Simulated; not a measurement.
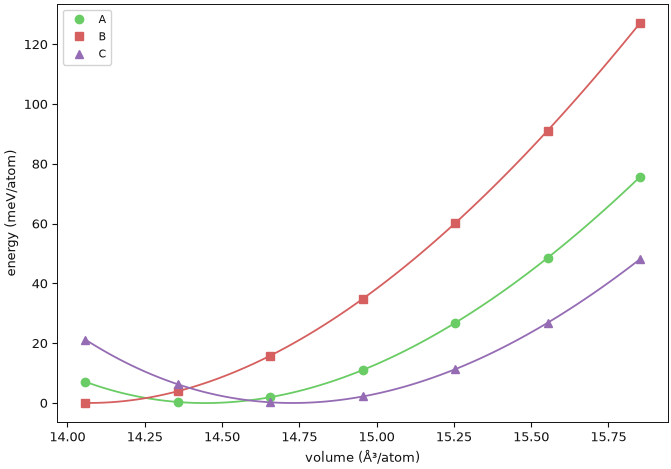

The plot gives the computed energy against volume, with one curve for each functional, for TiRh (space group P4/mmm). The labels are replaced by letters. In alphabetical order the cases are: LDA; PBEsol; r2SCAN.

How it was computed, with an electronic-structure code: plane-wave DFT, no spin polarisation; energies at scaled volumes of the given cell, shape and fractions fixed, counted from the fit's minimum, third-order Birch-Murnaghan fit. All runs: no spin polarisation.

k mesh 9×9×8; occupations Fermi–Dirac; smearing width 0.05 eV; potentials built-in PAW.

Which letter stands for which functional?

A: PBEsol; B: LDA; C: r2SCAN.

Keep in mind: the fit and the printed pressures may not fully agree, or the minimum may lie near the end of the range (LDA); the atomic fractions, and in a volume scan the shape, are frozen while scaling, which makes layered, chain and framework solids too stiff.

Timing: 24 timed runs behind this (inputs of 2 atoms) took 4.6 to 72 s of wall time each (median 7.4 s), on 2 threads of Intel Xeon at 2.5 GHz (Skylake/Cascade Lake). The hosts were shared, and the program was a development build.
